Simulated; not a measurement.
Consider BN (slab).

The calculation's input:

```
crystal:
  lattice:
    - [2.5077193448, 0.0, 0.0]
    - [-1.2538596724, 2.1717486582, 0.0]
    - [0.0, 0.0, 32.6141239338]
  atoms:
    - { symbol: B, position: [0.6666666667, 0.3333333333, 0.448576956] }
    - { symbol: "N", position: [0.3333333333, 0.6666666667, 0.4485294681] }
    - { symbol: B, position: [0.3333333333, 0.6666666667, 0.551423044] }
    - { symbol: "N", position: [0.6666666667, 0.3333333333, 0.5514705319] }
  periodic: [true, true, false]
basis:
  ecutwfc: 500
kpoints:
  mp_grid: { grid: [12, 12, 1] }
hamiltonian:
  xc: r2scan
scf:
  occupations: { method: gaussian, width: 0.02 }
output:
  forces: true
  stress: true
  eigenvalues: true
  write_density: true
  write_potential: true
  elf: true
  volumetric_format: npy
relax:
  adjacent_minimum: "off"
  f_tol: 0.005
  max_steps: 50
  cell: { stress_2d_tol: 0.02 }
```

Launched as:

```sh
dft run input.yaml --threads 1 --pin off --max-ram 2560MiB --backend cpu --events-out ev --progress --plain --runs-dir out
```

The fields are those of the relaxed geometry.

Theory: DFT r2SCAN, scalar-relativistic, plane waves, PAW.

Q: Predict the valence pseudo-density and electron localisation function between the atoms.

A: B–N (1.44 Å): ρ is about 1.8 e/Å³ halfway; the ELF peaks at about 0.95 between the atoms: a shared but strongly polarised pair.

Q: Metal or insulator at this level of theory?

A: It is gapped, with a Kohn–Sham gap of 5.1 eV at the computed k-points, an upper bound to the gap of this method.

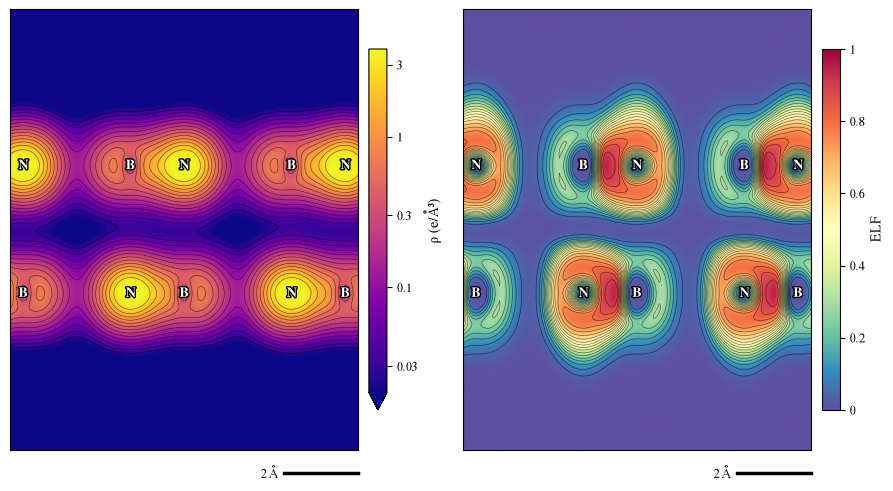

Computed valence pseudo-density and electron localisation function on the (110) plane of the calculation cell, a cut from vacuum to vacuum, in this order. 

The density is the valence pseudo-density of a PAW calculation; it isn't the true density close to the nuclei.

The r2SCAN cell relaxation behind this (4 atoms in its input) took 90 s of wall time on one thread of AMD EPYC (Zen 3), with a peak memory of 0.83 GiB. The host was shared with other jobs. The program was a development build.
